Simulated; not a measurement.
## Electronic structure of Si31Ag (cell with a defect) in real space

Input

```
crystal:
  lattice:
    - [5.4338342752, 5.4338342752, 5.4338342752]
    - [-5.4338342752, 5.4338342752, -5.4338342752]
    - [-5.4338342752, -5.4338342752, 5.4338342752]
  atoms:
    - { symbol: Ag, position: [0.7507021979, -0.012759636, 0.0013603668], spin: 0.2 }
    - { symbol: Si, position: [0.75, 0.75, 0.25] }
    - { symbol: Si, position: [0.0, 0.75, 0.0] }
    - { symbol: Si, position: [0.75, 0.5, 0.5] }
    - { symbol: Si, position: [0.0, 0.5, 0.25] }
    - { symbol: Si, position: [0.25, 0.5, 0.0] }
    - { symbol: Si, position: [0.75, 0.25, 0.75] }
    - { symbol: Si, position: [0.0, 0.25, 0.5] }
    - { symbol: Si, position: [0.25, 0.25, 0.25] }
    - { symbol: Si, position: [0.5, 0.25, 0.0] }
    - { symbol: Si, position: [0.0, 0.0, 0.75] }
    - { symbol: Si, position: [0.25, 0.0, 0.5] }
    - { symbol: Si, position: [0.5, 0.0, 0.25] }
    - { symbol: Si, position: [0.25, 0.75, 0.75] }
    - { symbol: Si, position: [0.5, 0.75, 0.5] }
    - { symbol: Si, position: [0.5, 0.5, 0.75] }
    - { symbol: Si, position: [0.4975763723, -0.0063734648, -0.0012728379], spin: 0.2 }
    - { symbol: Si, position: [0.5, 0.75, 0.25] }
    - { symbol: Si, position: [0.7456849337, 0.7635477731, 0.0009165588], spin: 0.2 }
    - { symbol: Si, position: [0.5, 0.5, 0.5] }
    - { symbol: Si, position: [0.75, 0.5, 0.25] }
    - { symbol: Si, position: [0.0, 0.5, 0.0] }
    - { symbol: Si, position: [0.5, 0.25, 0.75] }
    - { symbol: Si, position: [0.75, 0.25, 0.5] }
    - { symbol: Si, position: [-0.0006921407, 0.2308442319, 0.2367532081], spin: 0.2 }
    - { symbol: Si, position: [0.25, 0.25, 0.0] }
    - { symbol: Si, position: [0.74488091, -0.000692079, 0.7455163762], spin: 0.2 }
    - { symbol: Si, position: [0.0, 0.0, 0.5] }
    - { symbol: Si, position: [0.25, 0.0, 0.25] }
    - { symbol: Si, position: [0.0, 0.75, 0.75] }
    - { symbol: Si, position: [0.25, 0.75, 0.5] }
    - { symbol: Si, position: [0.25, 0.5, 0.75] }
  host:
    lattice:
      - [0.0, 2.7169171376, 2.7169171376]
      - [2.7169171376, 0.0, 2.7169171376]
      - [2.7169171376, 2.7169171376, 0.0]
    atoms:
      - { symbol: Si, position: [0.75, 0.75, 0.75] }
      - { symbol: Si, position: [0.5, 0.5, 0.5] }
basis:
  ecutwfc: 420
  xc_grid: 2
kpoints:
  mp_grid: { grid: [3, 3, 3], shift: [0.0, 0.0, 0.0] }
hamiltonian:
  xc: pbesol
scf:
  occupations: { method: gaussian, width: 0.02 }
output:
  forces: true
  stress: false
  eigenvalues: true
  populations: true
  charged_corrections:
    defect_position: [0.75, 0.0, 0.0]
    epsilon: [[13.2922, 0.0, 0.0], [0.0, 13.2922, 0.0], [0.0, 0.0, 13.2922]]
  write_density: true
  write_potential: true
  elf: true
  volumetric_format: npy
magnetization:
  spin_polarized: true
relax:
  adjacent_minimum: "off"
  f_tol: 0.025
  max_steps: 45
```

Command:

```sh
dft run input.yaml --threads 4 --pin off --max-ram 8192MiB --backend cpu --events-out ev --progress --plain --runs-dir out
```

The fields are those of the relaxed geometry.

The SCF solution may not be the lowest one; the program warned that a starting moment wasn't kept; spin-polarised, but the moments vanished.

Theory: DFT PBEsol, scalar-relativistic, plane waves, PAW.

Core electrons are frozen (PAW), and the valence fields are smoothed inside the atomic spheres.

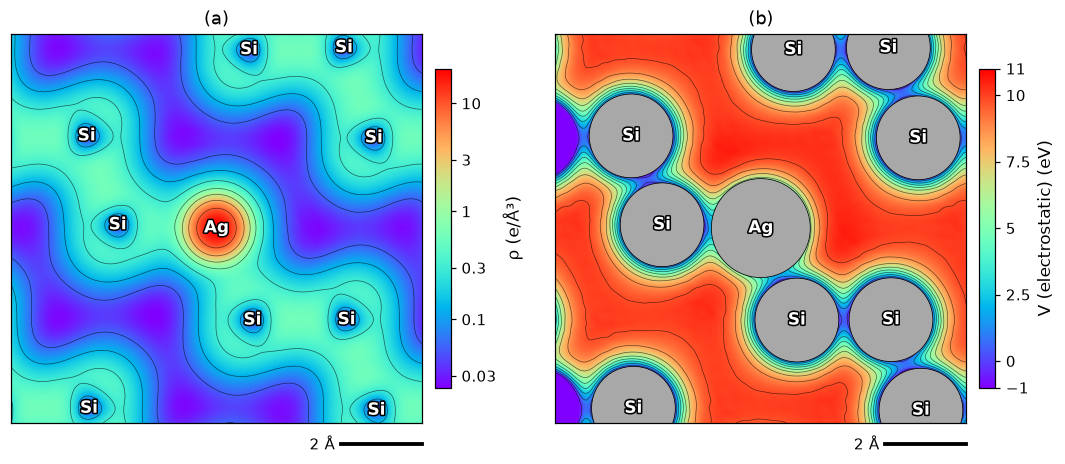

Figure 1. (a) valence electron density; (b) electrostatic potential energy of an electron on the (100) plane of the calculation cell. Grey discs cover the atomic cores in the potential map.

Question: Describe what can be read from this map.

Answer: The section cuts through Ag and Si sites.
Si–Si (2.32 Å): ρ at the midpoint is about 0.58 e/Å³.
Si–Ag (2.43 Å): ρ at the midpoint is about 0.5 e/Å³.
Si–Si (2.34 Å): ρ at the midpoint is about 0.57 e/Å³.
Between the atoms the lowest density in this plane is 0.02 e/Å³.
Outside the cores the potential energy rises away from the atoms and is highest about 2.1 Å from the nearest atoms; its zero is arbitrary.

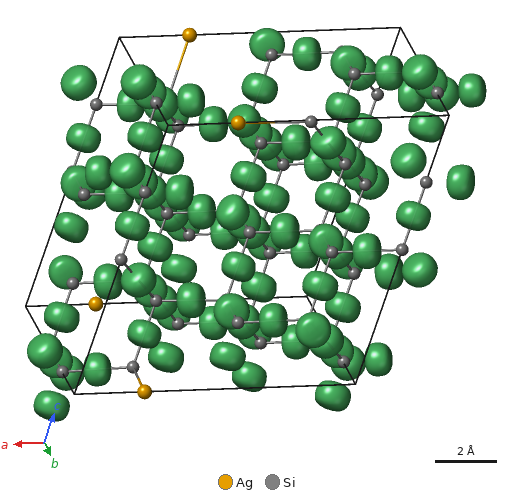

Figure 2. Isosurface of the electron localisation function at 0.85 (green), seen at an oblique angle. Only the valence region is drawn (cores and ρ < 0.01 e/Å³ removed). Sticks mark near contacts.

Question: What do the ELF domains correspond to?

Answer: The ELF exceeds this value in 60 regions between bonded Si–Si atoms, counted in one cell of 32 atoms. Any copies at cell faces, edges or corners count once.


Si–Si (2.32 Å): the ELF peaks at about 0.95 between the atoms. Si–Ag (2.43 Å): the ELF peaks at about 0.85 in the valence shell of Si, 0.9 Å from its nucleus, and is about 0.40 at the midpoint.

The PBEsol relaxation behind this (32 atoms in its input) took 17 min of wall time on 4 threads of Intel Xeon at 2.1 GHz (Emerald Rapids), with a peak memory of 2.6 GiB. The machine was shared, and the program was a development build.
